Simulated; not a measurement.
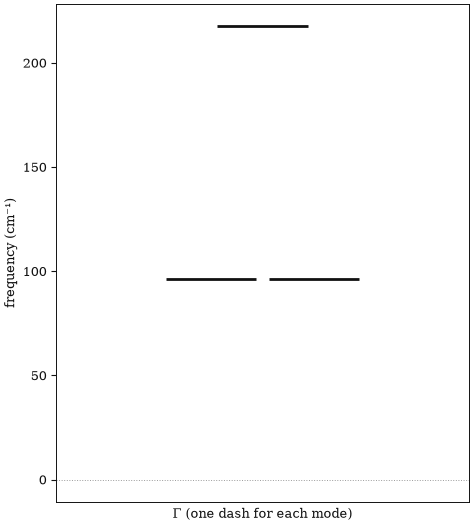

Plotted: zone-centre optical phonon frequencies (the three acoustic modes are left out).

How it was computed, with an electronic-structure code: harmonic phonon frequencies at the zone centre with atoms at rest in the given cell, without the long-range term of polar modes, the three translations left out, imaginary frequencies are negative; plane waves with PAW datasets, Γ-centred k mesh. Level: LDA, no spin polarisation.

Question: For which of these solids was it computed?
A. Ti, P6_3/mmc (No. 194), 16.2 Å³/atom
B. Al₂Ru, I4/mmm (No. 139), 13.4 Å³/atom
C. Hf₂S, P6_3/mmc (No. 194), 18.4 Å³/atom

Answer: A, Ti: modes from 96.4 to 217.6 cm⁻¹. The others give: Al₂Ru, modes from 254.2 to 449.4 cm⁻¹; Hf₂S, modes from 73.3 to 330.4 cm⁻¹.

For Al₂Ru, limits of the calculation: metal sensitive to the k mesh.

For Hf₂S, limits of the calculation: metal sensitive to the k mesh.

For Ti, limits of the calculation: metal sensitive to the k mesh.

Time and hardware: 3 timed runs behind this (LDA phonon) took 84 s to 6.4 min of wall time each, on 1 to 2 threads of AMD EPYC 9R45 (Zen 5) or Intel Xeon Platinum 8259CL (Skylake/Cascade Lake). The hosts were shared, and the program was a development build.
